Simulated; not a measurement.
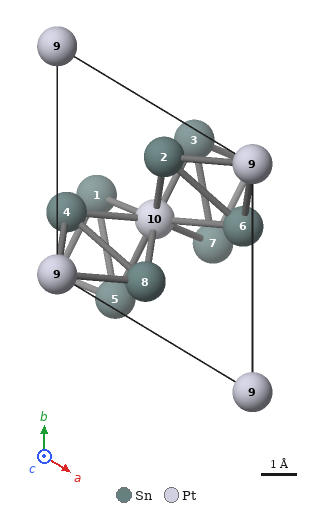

Starting structure of a crystal of Sn$_{4}$Pt (built on the database_68 type) (coarse preliminary run). Style: ball-and-stick. Shown: the cell of the calculation, along the c axis.

Case: structure reported for this formula (Ccce, No. 68).

The calculation used DFT PBE, scalar-relativistic, plane waves, PAW.

The input:
```yaml
crystal:
  lattice:
    - [3.213, -5.6905, 0.0]
    - [3.213, 5.6905, 0.0]
    - [0.0, 0.0, 6.397]
  atoms:
    - { symbol: Sn, position: [0.202, 0.452, 0.173] }
    - { symbol: Sn, position: [0.548, 0.798, 0.827] }
    - { symbol: Sn, position: [0.702, 0.952, 0.327] }
    - { symbol: Sn, position: [0.048, 0.298, 0.673] }
    - { symbol: Sn, position: [0.298, 0.048, 0.327] }
    - { symbol: Sn, position: [0.952, 0.702, 0.673] }
    - { symbol: Sn, position: [0.798, 0.548, 0.173] }
    - { symbol: Sn, position: [0.452, 0.202, 0.827] }
    - { symbol: Pt, position: [0.0, 0.0, 0.0] }
    - { symbol: Pt, position: [0.5, 0.5, 0.5] }
basis:
  ecutwfc: 420
kpoints:
  mp_grid: { grid: [4, 4, 4] }
hamiltonian:
  xc: pbe
scf:
  occupations: { method: gaussian, width: 0.1 }
  lower_state_search: "off"
output:
  forces: true
  stress: true
  eigenvalues: true
relax:
  adjacent_minimum: "off"
  f_tol: 0.04
  max_steps: 70
  cell: { stress_tol: 0.4 }
```

Launched with:
```bash
dft run input.yaml --threads 1 --pin off --max-ram 2560MiB --backend cpu --events-out ev --progress --plain --runs-dir out
```

What does the optimiser find from here?

Answer. The energy falls by 34.1 meV per atom in 3 accepted moves (4 points after the start). Largest force component: 0.41 eV/Å at the start, 0.0084 eV/Å at the end. The pressure goes from 5.89 to −0.02 GPa. The SCF was repeated once at an unchanged geometry on a basis and grid sized afresh for the cell, which shifted the energy by 0.5 meV per atom at most. The largest moves relative to the cell, 0.046 Å, are those of 8 atoms (Sn1, Sn2, Sn3, Sn4 and others). Sn6 goes roughly along [3 2 −2]. Pt stays in place. Cell: a = b 6.535 → 6.701 Å (+2.5 %), c 6.397 → 6.530 Å (+2.1 %), γ 121.1° → 121.9°. Volume +6.4 %. Some distances before and after: Sn1–Sn5 3.169 → 3.309 Å, Sn1–Sn7 3.012 → 3.106 Å, Sn1–Pt9 2.768 → 2.841 Å, Sn1–Pt10 2.763 → 2.832 Å. The space group stays Ccce (No. 68).

History of the run:

```csv
step,"E − E(0), meV/atom","largest force component, eV/Å","pressure, GPa","volume, Å³/atom",note
0,0.00,0.4093,5.89,23.392,
1,-15.84,0.3794,-3.25,25.915,
2,-33.24,0.0463,-0.53,25.057,
3,-33.66,0.0081,-0.01,24.883,
4,-34.14,0.0084,-0.02,24.883,"same geometry, new basis"
```

After the run, drawn alike:

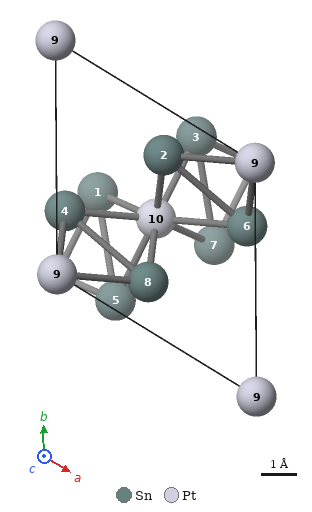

Timing: the PBE cell relaxation behind this (10 atoms in its input) needed 2.5 min on one thread of Arm Neoverse V1, with a peak memory of 0.7 GiB. The host was shared, and the program was a development build.
